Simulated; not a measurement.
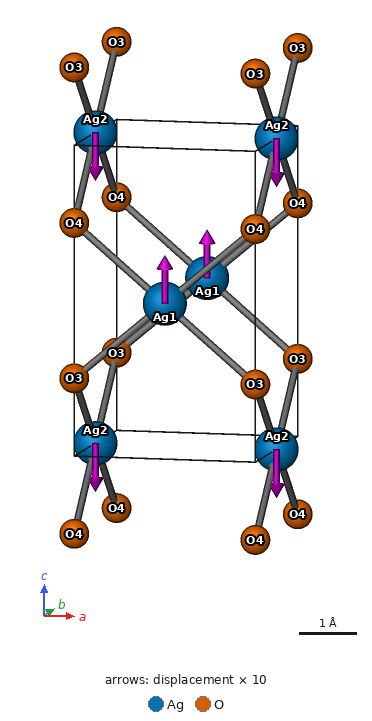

A symmetric starting cell of AgO. The purple arrows show how the atoms are displaced (without the part that the change of the cell carries along), magnified 10 times. Besides, the cell is strained by +4.9 % along [1 1 0], +3.5 % along c, +3.3 % along [1 −1 0] (volume +12.1 %). The picture is a ball-and-stick view of the cell of the calculation, seen slightly off an axis.

Level of theory: DFT PBE, scalar-relativistic, plane waves, PAW. (plane-wave cutoff 420 eV; k-point mesh 12 × 12 × 8; occupations gaussian; smearing width 0.1 eV; no spin polarisation)

How are the atoms displaced, and what does the calculation give?

Answer. The Ag atoms are displaced by 0.09 Å relative to the cell: Ag2 0.09 Å along −c. No relaxation follows. The starting cell wasn't computed here and needn't be at equilibrium, so the pressure needn't be due to the change alone. Some distances before and after: Ag–O 2.164 → 2.192 to 2.305 Å. The space group (tolerance 0.01 Å) goes from Cccm (No. 66) to C222 (No. 21). The pressure is −9.3 GPa (not all of it need come from the change, since the unchanged cell can be under pressure at this level too). The principal stresses (compression positive) are −8.2 GPa along [1 −1 0], −8.4 GPa along [1 1 0], −11.2 GPa along c. The largest forces, 0.92 eV/Å, act on Ag1 and Ag2; on Ag1 it points along −c. The forces point straight back along the displacements (cosine −1.00).

The PBE single point behind this (4 atoms in its input) took 11 s on one thread (processor not recorded). Launch command: `dft run input.yaml --threads 1 --pin off --max-ram 1331MiB --backend cpu --events-out ev --progress --plain --runs-dir out`. The program was a development build.
